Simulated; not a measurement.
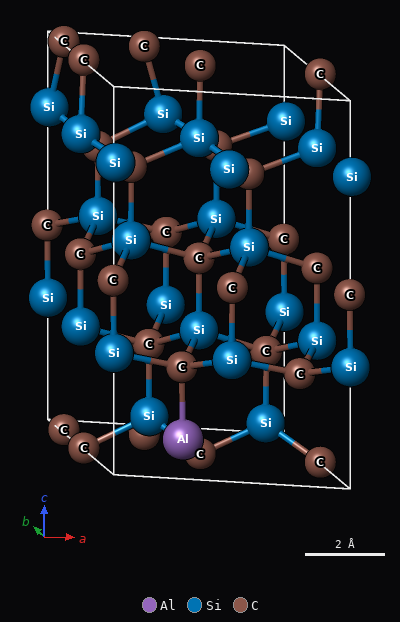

The starting structure (ball-and-stick view of the cell of the calculation, seen slightly off an axis). An atom can appear more than once, as a periodic image.

## AlSi14C16: nudged elastic band (part 1 of 4)

System: AlSi14C16 (defect cell, 31 atoms in the cell).
Method: DFT PBE, scalar-relativistic, plane waves, PAW.

The structure derives from a Materials Project entry. The run did not end well. It belongs to a series of runs on one base structure; here: climbing-image band for the jump of Al by 3.09 A.

The program's output
```
Warning: neb: disabling space-group detection — the band's intermediate images generally break the endpoint symmetry, so no spatial operation reduces the k-mesh or symmetrises the density, except that a semilocal band can use its path's symmetry ahead of convergence; time reversal is kept, so that k and −k are solved as one point where they differ and the mesh holds both, and exact exchange and, on two spinor components, a DFT+U term hold to it where the run has them: on two components no moment then forms, and a state that bears one, which a typed moment (crystal.atoms[].spin; refused beside efield: under a hybrid functional) reaches, can lie lower, under hf by electronvolts; crystal.symmetry.detect: false (a key that needs symmetry detection or time reversal refuses this as the deck is read) with time_reversal: false beside it drops time reversal too
Engine: dft, x86_64-unknown-linux-gnu
Pseudopotentials: kind: paw
Pseudopotential: Al, paw, valence charge 3, recommended cutoff 420 eV (normal), Al.paw
Pseudopotential: Si, paw, valence charge 4, recommended cutoff 420 eV (normal), Si.paw
Pseudopotential: C, paw, valence charge 4, recommended cutoff 420 eV (normal), C.paw
Functional definition: PBE
  parameter kappa = 0.804
  parameter beta = 0.06672455060314922
  exchange = pbe_x(kappa = kappa, mu = beta*pi^2/3)
  correlation = pbe_c(beta = beta)
parallel-image band execution: 4 concurrent image workers
NEB image 0
Crystal: 31 atoms, lattice volume = 335.928 Å³
Basis set: ecut = 420 eV, 6603 PW (Γ), exchange–correlation on 90×90×144 points (8 copies of the dense FFT grid, shifted against one another)
Bands: 93, of which v1, the nominal top of the filled ones, is band 62 counted from 1 (61 counted from 0)
Symmetry: 1 space group operations
k-points: 8
Non-local potential: Al, projectors of the file, l = 0: 2, l = 1: 2, l = 2: 1
Non-local potential: Si, projectors of the file, l = 0: 2, l = 1: 2, l = 2: 2
Non-local potential: C, projectors of the file, l = 0: 2, l = 1: 2, l = 2: 1
PAW form: soft (Blöchl's): semilocal exchange-correlation on the pseudo side does not see the compensation charge
PAW one-centre angular grid: Al, 110 points (default); XC on 64 Gauss nodes
PAW one-centre angular grid: Si, 110 points (default); XC on 64 Gauss nodes
PAW one-centre angular grid: C, 110 points (default); XC on 64 Gauss nodes
Initial density: superposition of atomic densities (chi_scale 0.1, normalization cell, long waves kept (reshape's long-wave potential 0.21 eV rms))
Starting moments: Σ|m| = 0.38 μB on 1 of 31 sites
Initial wavefunctions: pseudopotential atomic-orbital guess
Functional: x = pbe(κ = 0.804, μ = 0.2195149727645171), c = pbe(β = 0.06672455060314922)
SCF iter   1: F=—  HF=-13478.231041 eV  |F-HF|=—  |Δ(HF+E_count)|=         —  Δρ=7.44e-2 (↑7.33e-2 ↓7.44e-2)  dr2=8.81e1  dr2_m=1.70e-1  M=-1.000 μB ∫|m|=1.008 μB  β_m=1.00  ethr=3.10e-3  ⟨swp⟩=6.0  Hψ=6586  notcnv=0  defer=266
preconditioner: auto → Resta (q_TF=auto, 2.308 Å⁻¹)  ε∞=4.3  [insulator: Δε(μ)=0.155 eV  Ē_g=12.457 eV  σ=0.020 eV  W_gap=1.00  n_scr=66 (ndim 8)  ℏωp=22.5 eV  f_vac=0.000  D(μ)=0.00/eV (n_scr^D=0)  ε∞_Penn≈4.3]
spin=Collinear: Resta preconditioning applied to the charge; magnetization (m = ρ↑ − ρ↓) channel mixes plain (no charge-response kernel on spin).
SCF iter   2: F=—  HF=-13459.703334 eV  |F-HF|=—  |Δ(HF+E_count)|=    1.85e1  Δρ=4.16e-2 (↑4.13e-2 ↓4.16e-2)  dr2=2.77e1  dr2_m=5.83e-3  M=-1.000 μB ∫|m|=1.044 μB  β_m=1.00  ethr=3.10e-3  ⟨swp⟩=3.0  Hψ=2910  notcnv=0  defer=390
SCF iter   3: F=—  HF=-13451.820331 eV  |F-HF|=—  |Δ(HF+E_count)|=    7.88e0  Δρ=1.44e-2 (↑1.43e-2 ↓1.44e-2)  dr2=1.81e0  dr2_m=1.72e-3  M=-1.000 μB ∫|m|=1.066 μB  β_m=0.30  ethr=3.10e-3  ⟨swp⟩=3.9  Hψ=2335  notcnv=0  defer=390
SCF iter   4: F=—  HF=-13451.567708 eV  |F-HF|=—  |Δ(HF+E_count)|=   2.53e-1  Δρ=4.18e-3 (↑4.16e-3 ↓4.18e-3)  dr2=1.84e-1  dr2_m=1.14e-3  M=-1.000 μB ∫|m|=1.062 μB  β_m=0.30  ethr=1.47e-3  ⟨swp⟩=2.6  Hψ=2023  notcnv=0  defer=386
SCF iter   5: F=—  HF=-13451.571387 eV  |F-HF|=—  |Δ(HF+E_count)|=   3.68e-3  Δρ=1.57e-3 (↑1.57e-3 ↓1.52e-3)  dr2=3.24e-2  dr2_m=5.54e-4  M=-1.000 μB ∫|m|=1.064 μB  β_m=0.30  ethr=1.49e-4  ⟨swp⟩=3.0  Hψ=2204  notcnv=0  defer=386
SCF iter   6: F=—  HF=-13451.580231 eV  |F-HF|=—  |Δ(HF+E_count)|=   8.84e-3  Δρ=9.83e-4 (↑9.83e-4 ↓8.45e-4)  dr2=6.95e-3  dr2_m=3.55e-4  M=-1.000 μB ∫|m|=1.065 μB  β_m=0.30  ethr=2.64e-5  ⟨swp⟩=2.3  Hψ=1874  notcnv=0  defer=386
SCF iter   7: F=—  HF=-13451.585928 eV  |F-HF|=—  |Δ(HF+E_count)|=   5.70e-3  Δρ=3.94e-4 (↑3.94e-4 ↓3.83e-4)  dr2=1.28e-3  dr2_m=2.17e-4  M=-1.000 μB ∫|m|=1.065 μB  β_m=0.30  ethr=5.65e-6  ⟨swp⟩=2.0  Hψ=1900  notcnv=0  defer=386
Mixer restart at iter 7: flushing history
spin-set hold released at iteration 7 (site moments contracting): the magnetisation degrees of freedom join the quasi-Newton model from the next iteration; the mixer history was flushed
SCF iter   8: F=—  HF=-13451.586640 eV  |F-HF|=—  |Δ(HF+E_count)|=   7.12e-4  Δρ=3.09e-4 (↑3.09e-4 ↓2.87e-4)  dr2=7.26e-4  dr2_m=1.37e-4  M=-1.000 μB ∫|m|=1.066 μB  β_m=0.65  ethr=1.04e-6  ⟨swp⟩=1.8  Hψ=1143  notcnv=0  defer=386
SCF iter   9: F=—  HF=-13451.587901 eV  |F-HF|=—  |Δ(HF+E_count)|=   1.26e-3  Δρ=8.11e-5 (↑7.51e-5 ↓8.11e-5)  dr2=1.05e-4  dr2_m=6.05e-6  M=-1.000 μB ∫|m|=1.068 μB  β_m=0.69  ethr=5.90e-7  ⟨swp⟩=2.2  Hψ=2134  notcnv=0  defer=386
SCF iter  10: F=—  HF=-13451.587984 eV  |F-HF|=—  |Δ(HF+E_count)|=   8.35e-5  Δρ=2.62e-5 (↑2.62e-5 ↓2.52e-5)  dr2=1.56e-5  dr2_m=1.34e-7  M=-1.000 μB ∫|m|=1.069 μB  β_m=0.72  ethr=8.53e-8  ⟨swp⟩=2.0  Hψ=2016  notcnv=0  defer=386
SCF iter  11: F=—  HF=-13451.588213 eV  |F-HF|=—  |Δ(HF+E_count)|=   2.29e-4  Δρ=1.24e-5 (↑1.24e-5 ↓1.11e-5)  dr2=1.81e-6  dr2_m=1.35e-7  M=-1.000 μB ∫|m|=1.069 μB  β_m=0.86  ethr=1.27e-8  ⟨swp⟩=2.0  Hψ=2366  notcnv=0  defer=386
SCF iter  12: F=—  HF=-13451.588216 eV  |F-HF|=—  |Δ(HF+E_count)|=   3.08e-6  Δρ=3.90e-6 (↑3.90e-6 ↓3.21e-6)  dr2=1.51e-7  dr2_m=1.84e-8  M=-1.000 μB ∫|m|=1.069 μB  β_m=0.93  ethr=1.47e-9  ⟨swp⟩=2.4  Hψ=2062  notcnv=0  defer=386
iter 13 did not close the SCF: its close was put off for a magnetic moment that had not settled (scf_convergence_deferred on its scf_iter line)
SCF iter  13: F=-13451.588216 eV  HF=-13451.588217 eV  |F-HF|=9.38e-9  |Δ(HF+E_count)|=   1.71e-7  Δρ=1.85e-6 (↑1.31e-6 ↓1.85e-6)  dr2=3.83e-8  dr2_m=1.78e-9  M=-1.000 μB ∫|m|=1.069 μB  β_m=0.91  ethr=8.13e-11  ⟨swp⟩=4.0  Hψ=4338  notcnv=0
SCF iter  14: F=-13451.588217 eV  HF=-13451.588217 eV  |F-HF|=1.16e-9  |Δ(HF+E_count)|=   1.15e-8  Δρ=4.96e-7 (↑4.96e-7 ↓3.27e-7)  dr2=3.77e-9  dr2_m=1.06e-10  M=-1.000 μB ∫|m|=1.069 μB  ethr=3.11e-11  ⟨swp⟩=2.0  Hψ=4354  notcnv=0
SCF 1 converged in 14 iterations: F = -13451.588217 eV  dr2 = 3.77e-9
  greatest PAW one-centre occupation: 0.678 electrons in one spin orbital (limit 2), on the C atom at site 29 (counted from 0), in its partial waves of l = 0
NSCF: frozen V_eff on 8 k-points
NEB image 6
SCF iter   1: F=—  HF=-13478.115199 eV  |F-HF|=—  |Δ(HF+E_count)|=         —  Δρ=7.42e-2 (↑7.42e-2 ↓7.28e-2)  dr2=8.79e1  dr2_m=3.42e-2  M=-0.045 μB ∫|m|=0.121 μB  β_m=0.30  ethr=3.10e-3  ⟨swp⟩=6.0  Hψ=6586  notcnv=0  defer=264
preconditioner: auto → Kerker (q_TF=auto, 2.308 Å⁻¹)  [metal: Δε(μ)=0.005 eV  Ē_g=12.454 eV  σ=0.020 eV  W_gap=0.15  n_scr=66 (ndim 8)  ℏωp=22.5 eV  f_vac=0.000  D(μ)=27.93/eV (n_scr^D=312)]
spin=Collinear: Kerker preconditioning applied to the charge; magnetization (m = ρ↑ − ρ↓) channel mixes plain (no charge-response kernel on spin).
SCF iter   2: F=—  HF=-13461.838310 eV  |F-HF|=—  |Δ(HF+E_count)|=    1.63e1  Δρ=4.62e-2 (↑4.62e-2 ↓4.55e-2)  dr2=3.48e1  dr2_m=2.32e-2  M=-0.183 μB ∫|m|=0.228 μB  β_m=0.30  ethr=3.10e-3  ⟨swp⟩=2.9  Hψ=2886  notcnv=0  defer=372
SCF iter   3: F=—  HF=-13451.746442 eV  |F-HF|=—  |Δ(HF+E_count)|=    1.01e1  Δρ=1.50e-2 (↑1.49e-2 ↓1.50e-2)  dr2=2.44e0  dr2_m=1.91e-2  M=-0.312 μB ∫|m|=0.340 μB  β_m=0.30  ethr=3.10e-3  ⟨swp⟩=4.0  Hψ=2406  notcnv=0  defer=372
SCF iter   4: F=—  HF=-13451.462960 eV  |F-HF|=—  |Δ(HF+E_count)|=   2.83e-1  Δρ=5.74e-3 (↑5.74e-3 ↓5.55e-3)  dr2=4.03e-1  dr2_m=2.04e-2  M=-0.430 μB ∫|m|=0.453 μB  β_m=0.30  ethr=1.98e-3  ⟨swp⟩=2.1  Hψ=1926  notcnv=0  defer=366
SCF iter   5: F=—  HF=-13451.464493 eV  |F-HF|=—  |Δ(HF+E_count)|=   1.53e-3  Δρ=3.58e-3 (↑3.58e-3 ↓3.31e-3)  dr2=1.30e-1  dr2_m=1.91e-2  M=-0.500 μB ∫|m|=0.524 μB  β_m=0.30  ethr=3.28e-4  ⟨swp⟩=3.1  Hψ=2246  notcnv=0  defer=366
SCF iter   6: F=—  HF=-13451.477616 eV  |F-HF|=—  |Δ(HF+E_count)|=   1.31e-2  Δρ=3.01e-3 (↑2.74e-3 ↓3.01e-3)  dr2=4.05e-2  dr2_m=2.01e-2  M=-0.583 μB ∫|m|=0.609 μB  β_m=0.30  ethr=1.05e-4  ⟨swp⟩=3.5  Hψ=2055  notcnv=0  defer=366
SCF iter   7: F=—  HF=-13451.496317 eV  |F-HF|=—  |Δ(HF+E_count)|=   1.87e-2  Δρ=3.37e-3 (↑3.37e-3 ↓3.05e-3)  dr2=2.27e-2  dr2_m=2.99e-2  M=-0.748 μB ∫|m|=0.774 μB  β_m=0.30  ethr=3.29e-5  ⟨swp⟩=2.8  Hψ=2009  notcnv=0  defer=366
Mixer restart at iter 7: flushing history
spin-set hold released at iteration 7 (site moments contracting): the magnetisation degrees of freedom join the quasi-Newton model from the next iteration; the mixer history was flushed
SCF iter   8: F=—  HF=-13451.514448 eV  |F-HF|=—  |Δ(HF+E_count)|=   1.81e-2  Δρ=2.79e-3 (↑2.79e-3 ↓2.55e-3)  dr2=1.57e-2  dr2_m=2.09e-2  M=-0.761 μB ∫|m|=0.798 μB  β_m=0.48  ethr=1.84e-5  ⟨swp⟩=2.0  Hψ=1618  notcnv=0  defer=366
SCF iter   9: F=—  HF=-13451.572956 eV  |F-HF|=—  |Δ(HF+E_count)|=   5.85e-2  Δρ=1.95e-3 (↑1.95e-3 ↓1.71e-3)  dr2=1.31e-2  dr2_m=9.41e-3  M=-1.000 μB ∫|m|=1.040 μB  β_m=0.82  ethr=1.28e-5  ⟨swp⟩=3.1  Hψ=2506  notcnv=0  defer=366
SCF iter  10: F=—  HF=-13451.588543 eV  |F-HF|=—  |Δ(HF+E_count)|=   1.56e-2  Δρ=4.94e-4 (↑4.94e-4 ↓4.63e-4)  dr2=7.98e-3  dr2_m=3.17e-4  M=-1.000 μB ∫|m|=1.062 μB  β_m=0.91  ethr=1.06e-5  ⟨swp⟩=2.8  Hψ=2420  notcnv=0  defer=372
SCF iter  11: F=—  HF=-13451.585774 eV  |F-HF|=—  |Δ(HF+E_count)|=   2.77e-3  Δρ=8.26e-4 (↑8.26e-4 ↓7.98e-4)  dr2=5.61e-3  dr2_m=1.68e-3  M=-1.000 μB ∫|m|=1.055 μB  β_m=0.87  ethr=6.49e-6  ⟨swp⟩=2.1  Hψ=1595  notcnv=0  defer=372
SCF iter  12: F=—  HF=-13451.586029 eV  |F-HF|=—  |Δ(HF+E_count)|=   2.56e-4  Δρ=6.90e-4 (↑6.90e-4 ↓6.36e-4)  dr2=2.01e-3  dr2_m=1.24e-3  M=-1.000 μB ∫|m|=1.057 μB  β_m=0.79  ethr=4.56e-6  ⟨swp⟩=1.9  Hψ=1162  notcnv=0  defer=372
SCF iter  13: F=—  HF=-13451.587199 eV  |F-HF|=—  |Δ(HF+E_count)|=   1.17e-3  Δρ=4.60e-4 (↑4.60e-4 ↓4.25e-4)  dr2=1.06e-3  dr2_m=5.40e-4  M=-1.000 μB ∫|m|=1.061 μB  β_m=0.85  ethr=1.63e-6  ⟨swp⟩=2.0  Hψ=1881  notcnv=0  defer=372
SCF iter  14: F=—  HF=-13451.587725 eV  |F-HF|=—  |Δ(HF+E_count)|=   5.26e-4  Δρ=2.77e-4 (↑2.77e-4 ↓2.57e-4)  dr2=3.94e-4  dr2_m=1.97e-4  M=-1.000 μB ∫|m|=1.064 μB  β_m=0.81  ethr=8.62e-7  ⟨swp⟩=2.0  Hψ=1890  notcnv=0  defer=372
SCF iter  15: F=—  HF=-13451.587906 eV  |F-HF|=—  |Δ(HF+E_count)|=   1.82e-4  Δρ=1.57e-4 (↑1.57e-4 ↓1.42e-4)  dr2=9.03e-5  dr2_m=6.36e-5  M=-1.000 μB ∫|m|=1.066 μB  β_m=0.85  ethr=3.20e-7  ⟨swp⟩=2.0  Hψ=1932  notcnv=0  defer=372
SCF iter  16: F=—  HF=-13451.588210 eV  |F-HF|=—  |Δ(HF+E_count)|=   3.04e-4  Δρ=4.19e-5 (↑4.19e-5 ↓3.79e-5)  dr2=8.32e-6  dr2_m=4.42e-6  M=-1.000 μB ∫|m|=1.068 μB  β_m=0.93  ethr=7.34e-8  ⟨swp⟩=2.4  Hψ=2288  notcnv=0  defer=372
SCF iter  17: F=—  HF=-13451.588216 eV  |F-HF|=—  |Δ(HF+E_count)|=   6.12e-6  Δρ=4.74e-6 (↑4.74e-6 ↓4.16e-6)  dr2=5.78e-7  dr2_m=5.69e-9  M=-1.000 μB ∫|m|=1.069 μB  β_m=0.96  ethr=6.77e-9  ⟨swp⟩=2.5  Hψ=2091  notcnv=0  defer=372
SCF iter  18: F=—  HF=-13451.588217 eV  |F-HF|=—  |Δ(HF+E_count)|=   1.87e-7  Δρ=2.16e-6 (↑1.72e-6 ↓2.16e-6)  dr2=1.80e-7  dr2_m=1.84e-9  M=-1.000 μB ∫|m|=1.069 μB  β_m=0.98  ethr=4.70e-10  ⟨swp⟩=2.0  Hψ=1957  notcnv=0  defer=372
SCF iter  19: F=-13451.588217 eV  HF=-13451.588217 eV  |F-HF|=2.47e-8  |Δ(HF+E_count)|=   1.34e-8  Δρ=7.36e-7 (↑7.34e-7 ↓7.36e-7)  dr2=3.48e-8  dr2_m=1.86e-10  M=-1.000 μB ∫|m|=1.069 μB  ethr=8.13e-11  ⟨swp⟩=4.0  Hψ=4074  notcnv=0
SCF 2 converged in 19 iterations: F = -13451.588217 eV  dr2 = 3.48e-8
[... from here on the iterations of each SCF are left out, up to the last one ...]
NSCF: frozen V_eff on 8 k-points
NEB end point (image 0): max|allowed force component| = 1.299e-2 eV/Å (the criterion of neb.relax_end_points is 1.000e-2)
NEB end point (image 6): max|allowed force component| = 1.300e-2 eV/Å (the criterion of neb.relax_end_points is 1.000e-2)
NEB image 1
Initial density: handed on by an earlier stage of this run
Starting moments: Σ|m| = 0.38 μB on 1 of 31 sites; this step starts from the density that it was given
Initial wavefunctions: those handed on with the density
preconditioner: auto → Kerker (q_TF=auto, 2.308 Å⁻¹)  [metal: Δε(μ)=0.015 eV  Ē_g=11.538 eV  σ=0.020 eV  W_gap=0.40  n_scr=66 (ndim 8)  ℏωp=22.5 eV  f_vac=0.004  D(μ)=9.96/eV (n_scr^D=66)]
spin=Collinear: Kerker preconditioning applied to the charge; magnetization (m = ρ↑ − ρ↓) channel mixes plain (no charge-response kernel on spin).
preconditioner: auto → Resta (q_TF=auto, 2.308 Å⁻¹)  ε∞=4.8  [insulator: Δε(μ)=0.103 eV  Ē_g=11.539 eV  σ=0.020 eV  W_gap=0.53  n_scr=66 (ndim 8)  ℏωp=22.5 eV  f_vac=0.003  D(μ)=8.06/eV (n_scr^D=42)  ε∞_Penn≈4.8]
spin=Collinear: Resta preconditioning applied to the charge; magnetization (m = ρ↑ − ρ↓) channel mixes plain (no charge-response kernel on spin).
SCF 3 converged in 15 iterations: F = -13450.337807 eV  dr2 = 4.17e-10
NEB image 5
preconditioner: auto → Kerker (q_TF=auto, 2.308 Å⁻¹)  [metal: Δε(μ)=0.015 eV  Ē_g=11.538 eV  σ=0.020 eV  W_gap=0.40  n_scr=66 (ndim 8)  ℏωp=22.5 eV  f_vac=0.004  D(μ)=9.99/eV (n_scr^D=66)]
spin=Collinear: Kerker preconditioning applied to the charge; magnetization (m = ρ↑ − ρ↓) channel mixes plain (no charge-response kernel on spin).
spin=Collinear: Resta preconditioning applied to the charge; magnetization (m = ρ↑ − ρ↓) channel mixes plain (no charge-response kernel on spin).
SCF 4 converged in 15 iterations: F = -13450.337812 eV  dr2 = 4.78e-10
NEB image 4
preconditioner: auto → Resta (q_TF=auto, 2.308 Å⁻¹)  ε∞=4.8  [insulator: Δε(μ)=0.097 eV  Ē_g=11.478 eV  σ=0.020 eV  W_gap=1.00  n_scr=66 (ndim 8)  ℏωp=22.5 eV  f_vac=0.001  D(μ)=0.02/eV (n_scr^D=0)  ε∞_Penn≈4.8]
spin=Collinear: Resta preconditioning applied to the charge; magnetization (m = ρ↑ − ρ↓) channel mixes plain (no charge-response kernel on spin).
SCF 5 converged in 17 iterations: F = -13448.178445 eV  dr2 = 1.20e-9
NEB image 2
spin=Collinear: Resta preconditioning applied to the charge; magnetization (m = ρ↑ − ρ↓) channel mixes plain (no charge-response kernel on spin).
SCF 6 converged in 17 iterations: F = -13448.178440 eV  dr2 = 1.18e-9
NEB image 3
preconditioner: auto → Resta (q_TF=auto, 2.308 Å⁻¹)  ε∞=4.8  [insulator: Δε(μ)=0.049 eV  Ē_g=11.456 eV  σ=0.020 eV  W_gap=0.91  n_scr=66 (ndim 8)  ℏωp=22.5 eV  f_vac=0.000  D(μ)=2.87/eV (n_scr^D=10)  ε∞_Penn≈4.8]
spin=Collinear: Resta preconditioning applied to the charge; magnetization (m = ρ↑ − ρ↓) channel mixes plain (no charge-response kernel on spin).
preconditioner: auto → Kerker (q_TF=auto, 2.308 Å⁻¹)  [metal: Δε(μ)=0.020 eV  Ē_g=11.456 eV  σ=0.020 eV  W_gap=0.43  n_scr=66 (ndim 8)  ℏωp=22.5 eV  f_vac=0.000  D(μ)=10.87/eV (n_scr^D=84)]
spin=Collinear: Kerker preconditioning applied to the charge; magnetization (m = ρ↑ − ρ↓) channel mixes plain (no charge-response kernel on spin).
SCF 7 converged in 17 iterations: F = -13447.158792 eV  dr2 = 2.22e-9
NEB iter   1: max|band force component| = 6.291e0 eV/Å  barrier→ = 4.4294 eV  barrier← = 4.4294 eV  Δτ_max = 0.1212 Å  (114 SCF iters)
  M     (μB):  -1.0000  -0.9930  -0.7500  -0.7500  -0.7500  -0.9930  -1.0000
  M_abs (μB):   1.0704   1.1131   0.8856   0.8218   0.8855   1.1131   1.0704
NEB image 1
preconditioner: auto → Resta (q_TF=auto, 2.308 Å⁻¹)  ε∞=4.8  [insulator: Δε(μ)=0.060 eV  Ē_g=11.524 eV  σ=0.020 eV  W_gap=0.97  n_scr=66 (ndim 8)  ℏωp=22.5 eV  f_vac=0.001  D(μ)=0.76/eV (n_scr^D=2)  ε∞_Penn≈4.8]
spin=Collinear: Resta preconditioning applied to the charge; magnetization (m = ρ↑ − ρ↓) channel mixes plain (no charge-response kernel on spin).
preconditioner: auto → Kerker (q_TF=auto, 2.308 Å⁻¹)  [metal: Δε(μ)=0.007 eV  Ē_g=11.526 eV  σ=0.020 eV  W_gap=0.21  n_scr=66 (ndim 8)  ℏωp=22.5 eV  f_vac=0.001  D(μ)=6.81/eV (n_scr^D=36)]
spin=Collinear: Kerker preconditioning applied to the charge; magnetization (m = ρ↑ − ρ↓) channel mixes plain (no charge-response kernel on spin).
SCF 8 converged in 14 iterations: F = -13450.770901 eV  dr2 = 1.78e-9
NEB image 2
preconditioner: auto → Kerker (q_TF=auto, 2.308 Å⁻¹)  [metal: Δε(μ)=0.009 eV  Ē_g=11.460 eV  σ=0.020 eV  W_gap=0.25  n_scr=66 (ndim 8)  ℏωp=22.5 eV  f_vac=0.000  D(μ)=6.70/eV (n_scr^D=36)]
spin=Collinear: Kerker preconditioning applied to the charge; magnetization (m = ρ↑ − ρ↓) channel mixes plain (no charge-response kernel on spin).
SCF 9 converged in 15 iterations: F = -13449.230655 eV  dr2 = 1.66e-9
```
